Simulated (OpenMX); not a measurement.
**TiSe: 7 runs along one coordinate**

System: TiSe (4 atoms in the cell).
Method: Kohn-Sham DFT of a periodic cell, PBE, OpenMX 2013 PBE set, no spin polarisation (OpenMX 3.8.5).

The 7 runs differ only in the geometry, by an even scaling of the cell at fixed fractional positions. The structure derives from an entry of the Crystallography Open Database.

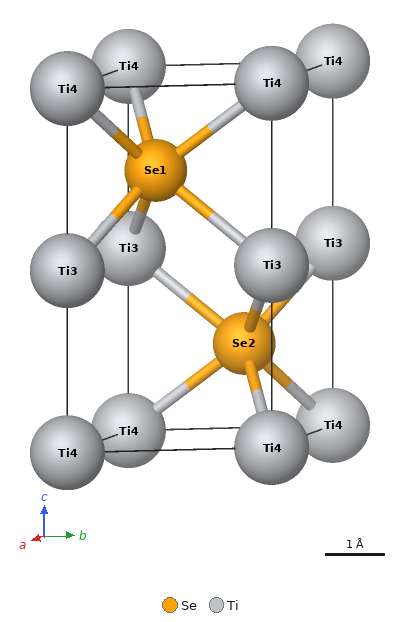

Figure 1. The structure of run 4 (ball-and-stick view of the cell of the calculation, seen slightly off an axis; atoms are numbered from 1 in the order of the input).

## Input of run 4
```
System.CurrrentDirectory             ./
System.Name                          TiSe
DATA.PATH                            ./DFT_DATA13
level.of.stdout                      1
level.of.fileout                     1
Species.Number                       2
<Definition.of.Atomic.Species
  Se  Se7.0-s3p2d2           Se_PBE13
  Ti  Ti7.0-s3p2d1           Ti_PBE13
Definition.of.Atomic.Species>

Atoms.Number                         4
Atoms.SpeciesAndCoordinates.Unit     FRAC
<Atoms.SpeciesAndCoordinates
    1  Se    0.6666666667    0.3333333333    0.7500000000   3.000  3.000
    2  Se    0.3333333333    0.6666666667    0.2500000000   3.000  3.000
    3  Ti    0.0000000000    0.0000000000    0.5000000000   6.000  6.000
    4  Ti    0.0000000000    0.0000000000    0.0000000000   6.000  6.000
Atoms.SpeciesAndCoordinates>

Atoms.UnitVectors.Unit               Ang
<Atoms.UnitVectors
     3.5590000000    0.0000000000    0.0000000000
    -1.7795000000    3.0821844121    0.0000000000
     0.0000000000    0.0000000000    6.2200000000
Atoms.UnitVectors>

scf.XcType                           GGA-PBE
scf.SpinPolarization                 off
scf.ElectronicTemperature            580.226
scf.energycutoff                     400.0
scf.maxIter                          100
scf.EigenvalueSolver                 band
scf.Kgrid                            9 9 5
scf.Mixing.Type                      rmm-diisk
scf.Init.Mixing.Weight               0.05
scf.Min.Mixing.Weight                0.001
scf.Max.Mixing.Weight                0.3
scf.Mixing.History                   25
scf.Mixing.StartPulay                8
scf.criterion                        1.0e-8
scf.stress.tensor                    on
MD.Type                              nomd
```

Command:
```bash
openmx TiSe.dat -nt 1 > TiSe.std
```

Run 3 has the same physical settings and fractional positions; its lattice vectors (Å) are:
```
   3.535113    0.000000    0.000000
  -1.767557    3.061498    0.000000
   0.000000    0.000000    6.178254
```

## Results, with one run withheld

| run | volume per atom (Å³) | free energy per atom, from the lowest run given (meV) |
| --- | --- | --- |
| 1 | 16.034 | 53.93 |
| 2 | 16.375 | 30.61 |
| 3 | 16.716 | ? |
| 4 | 17.058 | 4.32 |
| 5 | 17.399 | 0.00 |
| 6 | 17.740 | 0.62 |
| 7 | 18.081 | 5.67 |

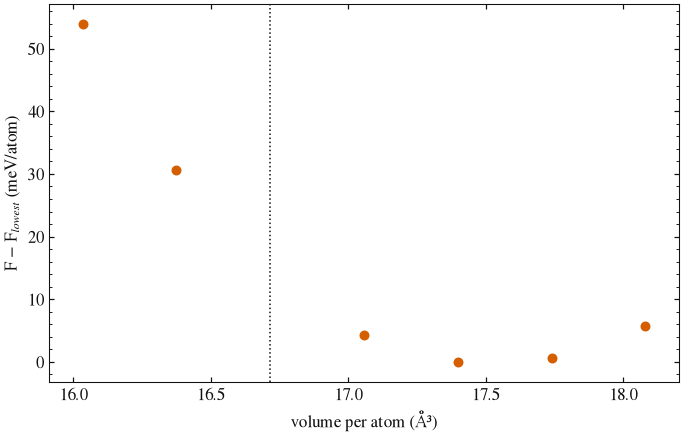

Figure 2. Free energy per atom of the runs given; the dotted line marks run 3.

Estimate the energy of run 3 from the others.

A cubic polynomial in V^(−2/3) (the Birch–Murnaghan form), fitted to the 6 runs given, misses them by at most 0.02 meV per atom. With x = V^(−2/3) − 0.15073 Å⁻², it reads F = 3.7372 + 3266.4 x + 6.6097e+05 x² + 2.1345e+06 x³ (meV per atom). At run 3 it gives 14.33 meV per atom, and the run itself gives 14.31. The fit has its minimum at 17.523 Å³ per atom, where V d²F/dV² gives 115 GPa. Cell shape and fractional positions are held, so this is the stiffness under even scaling; the relaxed bulk modulus wasn't computed.

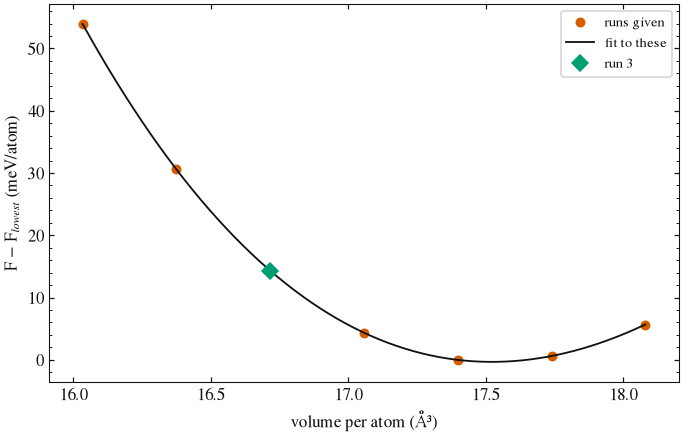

Figure 3. The fit and the withheld run.

## Some lines of the output (run 3)
```
[...]
  Cell_Volume =    451.231672193273 (Bohr^3)
        Total energy (Hartree) at MD = 1
   kloop=0
   kloop=1
   kloop=202
```

Notes: With a small basis of atomic orbitals these values can differ much from converged plane-wave results.

Timing: 7 timed runs behind this (PBE single point; inputs of 4 atoms) took 2.5 to 2.8 min of wall time each (median 2.6 min), on one thread of Arm Neoverse V1. The hosts were shared, so the times are rough.
